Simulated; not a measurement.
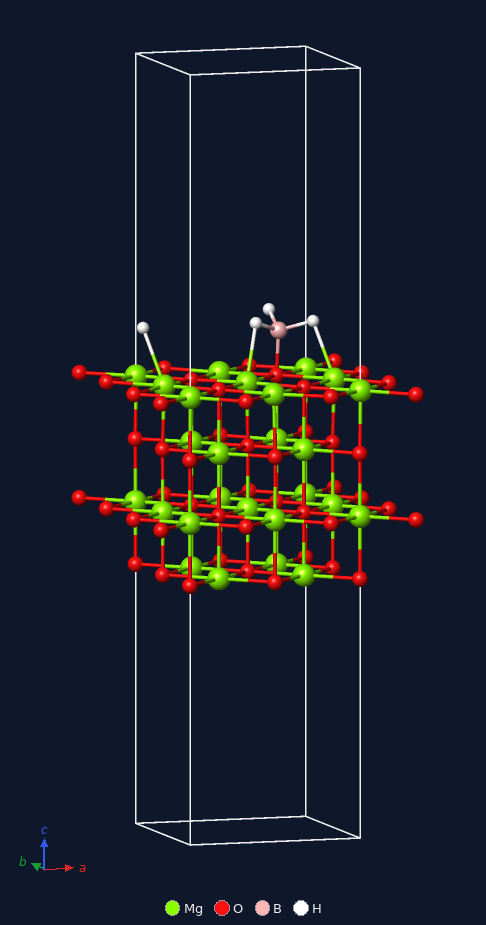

Ball-and-stick representation of a periodic structure, projected from the side at a slight tilt. One simulation cell is framed, with atoms on its boundary repeated. Some atoms of the next cells are drawn as well.

Mg₁₆BH₃O₁₆, a = 5.95 Å, b = 5.95 Å, c = 25.88 Å, α = 90.00°, β = 90.00°, γ = 90.00°.

The numbers come from DFT PBE+D3(BJ), scalar-relativistic, plane waves, PAW, using plane-wave cutoff 420 eV, k-point mesh 3×3×1, Gaussian smearing of 0.05 eV, no spin polarisation.

Is it a metal or an insulator at this level of theory?

An insulator at this level, with a gap of 3.42 eV on the k-mesh (the true edges may lie between mesh points, so the gap can be somewhat smaller).

It goes back to a structure based on an entry of the Crystallography Open Database, from which, or from its relaxed cell, a slab was cut and an adsorbate added. The atoms were relaxed in a fixed cell with the program, DFT PBE+D3(BJ), scalar-relativistic, plane waves, PAW, but for 16 held in place.

Cost: the PBE+D3(BJ) relaxation behind this (36 atoms in its input) took 14 min of wall time on 4 threads of Arm Neoverse V1, with a peak memory of 2.9 GiB. The host was shared with other jobs. The program was a development build.
